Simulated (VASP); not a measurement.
## TiSi: 7 runs along one coordinate

System: TiSi (Amm2, 2 atoms in the cell).
Method: Kohn-Sham DFT of a periodic cell, PBEsol, VASP PAW PBE potentials, recommended, no spin polarisation (VASP 6.6.1).

The 7 runs differ only in the geometry, by an even scaling of the cell at fixed fractional positions. The structure derives from a Materials Project entry.

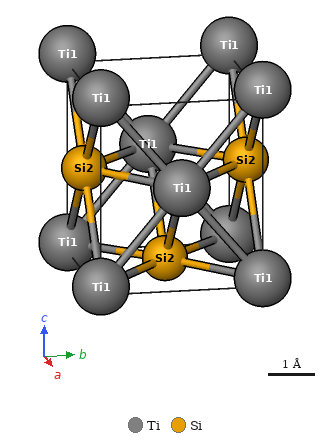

Figure 1. The structure of run 4 (ball-and-stick view of the cell 2 times as large as that of the calculation, set on its symmetry axes, seen slightly off an axis; atoms are numbered from 1 in the order of the input).

## INCAR of run 4
```
PREC = Accurate
ENCUT = 520
EDIFF = 1E-7
ISMEAR = -1
SIGMA = 0.05
LREAL = False
LASPH = True
NELM = 60
ALGO = Normal
ISIF = 2
LWAVE = False
LCHARG = False
GGA = PS
NBANDS = 15
```

## KPOINTS of run 4
```
Automatic mesh
0
Gamma
  7 10 10
```

## POSCAR of run 4
```
TiSi
1.0
    3.7989490000      0.0000000000      0.0000000000
    0.0000000000      1.8066970000      2.1394810000
    0.0000000000     -1.8066970000      2.1394810000
Ti Si
1 1
Direct
    0.0000000000      0.0448360000      0.0448360000
    0.5000000000      0.5566640000      0.5566640000
```

Command:
```bash
cat potpaw_PBE.64/Ti_sv/POTCAR potpaw_PBE.64/Si/POTCAR > POTCAR
mpirun -np 1 vasp_std > vasp.out
```

Lattice vectors (Å) and fractional positions of run 4:
```
   3.798949    0.000000    0.000000
   0.000000    1.806697    2.139481
   0.000000   -1.806697    2.139481
Ti  0.000000  0.044836  0.044836
Si  0.500000  0.556664  0.556664
```

Run 3 differs from it as follows:
```diff
-    3.7989490000      0.0000000000      0.0000000000
-    0.0000000000      1.8066970000      2.1394810000
-    0.0000000000     -1.8066970000      2.1394810000
+    3.7734519297      0.0000000000      0.0000000000
+    0.0000000000      1.7945711514      2.1251216345
+    0.0000000000     -1.7945711514      2.1251216345
```

## Results, with one run withheld

```csv
run,volume per atom (Å³),"free energy per atom, from the lowest run given (meV)",pressure (GPa)
1,13.803,5.49,4.63
2,14.097,0.00,1.32
3,14.391,?,?
4,14.684,5.87,−4.41
5,14.978,16.16,−6.86
6,15.272,30.72,−9.07
7,15.566,49.12,−11.05
```

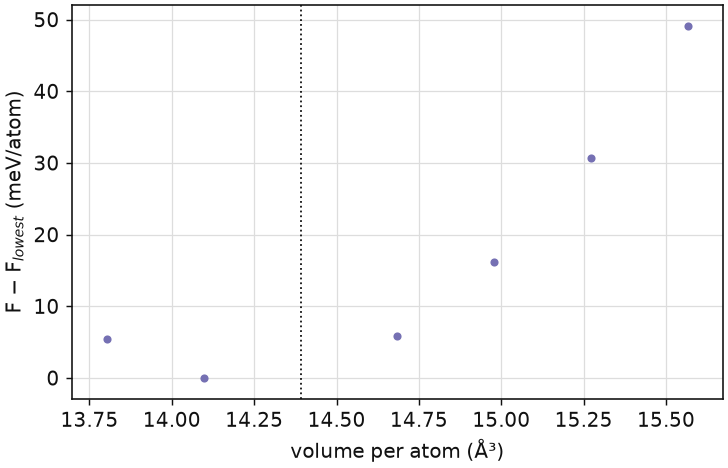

Figure 2. Free energy per atom of the runs given; the dotted line marks run 3.

What should run 3 give?

A cubic polynomial in V^(−2/3) (the Birch–Murnaghan form), fitted to the 6 runs given, misses them by under 0.01 meV per atom. With x = V^(−2/3) − 0.16656 Å⁻², it reads F = 6.6289 − 3802.1 x + 5.0396e+05 x² + 46292 x³ (meV per atom). At run 3 it gives 0.33 meV per atom, and the run itself gives 0.31. The slope of the fit gives a pressure −dF/dV of −1.66 GPa there, and the run prints −1.69 GPa. The fit has its minimum at 14.225 Å³ per atom, where V d²F/dV² gives 147 GPa. Cell shape and fractional positions are held, so this is the stiffness under even scaling; the relaxed bulk modulus wasn't computed.

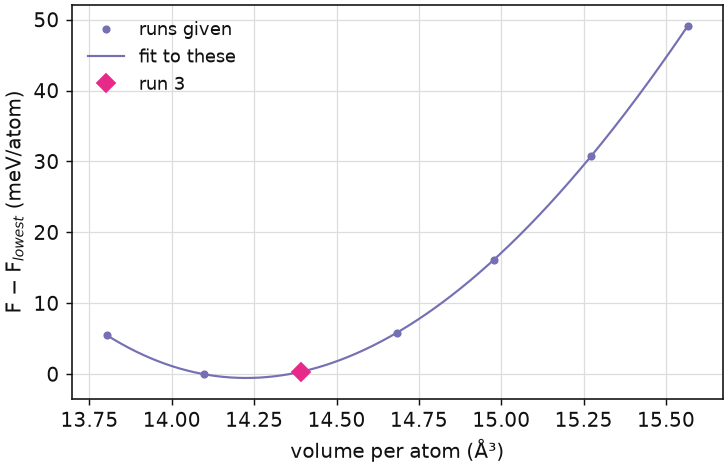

Figure 3. The fit and the withheld run.

## OSZICAR and lines of OUTCAR (run 3)
```
N       E                     dE             d eps       ncg     rms          rms(c)
DAV:   1     0.102508236960E+03    0.10251E+03   -0.71079E+03  3720   0.116E+03
DAV:   2    -0.101799831798E+02   -0.11269E+03   -0.10709E+03  3853   0.309E+02
DAV:   3    -0.167844639293E+02   -0.66045E+01   -0.64562E+01  5827   0.660E+01
DAV:   4    -0.169640787522E+02   -0.17961E+00   -0.17942E+00  4084   0.103E+01
DAV:   5    -0.169703326180E+02   -0.62539E-02   -0.62532E-02  5638   0.171E+00    0.120E+01
DAV:   6    -0.155191260473E+02    0.14512E+01   -0.46989E+00  4429   0.308E+01    0.391E+00
DAV:   7    -0.153485700279E+02    0.17056E+00   -0.52042E-01  4182   0.979E+00    0.290E+00
DAV:   8    -0.153319432266E+02    0.16627E-01   -0.14125E-01  4553   0.414E+00    0.825E-01
DAV:   9    -0.153275102873E+02    0.44329E-02   -0.26083E-02  4098   0.235E+00    0.371E-01
DAV:  10    -0.153275903819E+02   -0.80095E-04   -0.25433E-03  4742   0.604E-01    0.586E-02
DAV:  11    -0.153275796528E+02    0.10729E-04   -0.28451E-04  4367   0.134E-01    0.558E-02
DAV:  12    -0.153275741880E+02    0.54648E-05   -0.14277E-05  4553   0.448E-02    0.251E-02
DAV:  13    -0.153275724425E+02    0.17455E-05   -0.38093E-06  4182   0.202E-02    0.254E-03
DAV:  14    -0.153275725351E+02   -0.92572E-07   -0.13309E-07  3541   0.336E-03
   1 F= -.15327573E+02 E0= -.15323228E+02  d E =-.868890E-02
[... from OUTCAR:]
  free energy    TOTEN  =       -15.32757254 eV
  energy without entropy =      -15.31888363  energy(sigma->0) =      -15.32322808
 E-fermi :  10.1481     XC(G=0): -11.9110     alpha+bet :-18.0935
  free  energy   TOTEN  =       -15.3275725351 eV
  energy  without entropy=      -15.3188836341  energy(sigma->0) =      -15.32322808
```

Wall-clock times with 2 atoms in the input: PBEsol equation of state (6 runs), 22 to 30 s each; PBEsol single point, 27 s. They ran on one MPI rank of Intel Xeon Platinum 8488C (Sapphire Rapids). The times give a sense of scale, and aren't a controlled comparison. The hosts were shared, so the times are rough.
